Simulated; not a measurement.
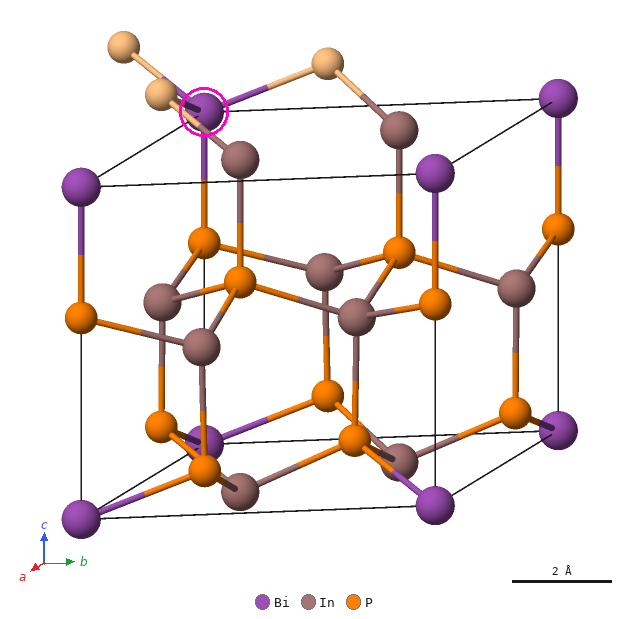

Shown here is a ball-and-stick view of the crystal, taken slightly off an axis. The frame is the conventional unit cell; atoms at its boundary are shown with their periodic copies. The neighbours of the ringed atom that lie outside the box are added in fainter colours.

Cell parameters: a = 7.285 Å, b = 7.285 Å, c = 6.905 Å, α = 90.00°, β = 90.00°, γ = 120.00°.

A stick is drawn for Bi–P up to 3.31 Å, In–P up to 3.22 Å (cut-off distances).

**Formula?**

In5BiP6. The cell holds 5 In, 1 Bi, 6 P, counting shared atoms by their share.

**Identify the circled atom and its coordination.**

It is the only bismuth atom in the cell, bonded to four P in a tetrahedral arrangement at about 2.7 Å.

**Which of the 230 space groups is it?**

P31m (No. 157).

**Give the coordination environment of In.**

Each In has four P in a tetrahedral arrangement at about 2.5 Å.

Its origin is a structure listed in the Materials Project, repeated into a supercell with a point defect put in. The atoms were relaxed in a fixed cell with DFT PBE, scalar-relativistic, plane waves, PAW.

A run of the PBE relaxation behind this (12 atoms in its input) took 74 s of wall time on 4 threads of Arm Neoverse V1, with a peak memory of 0.92 GiB. Launch command: `dft run input.yaml --threads 4 --pin off --max-ram 10240MiB --backend cpu --events-out ev --progress --plain --runs-dir out`. The host was shared, and the program was a development build.
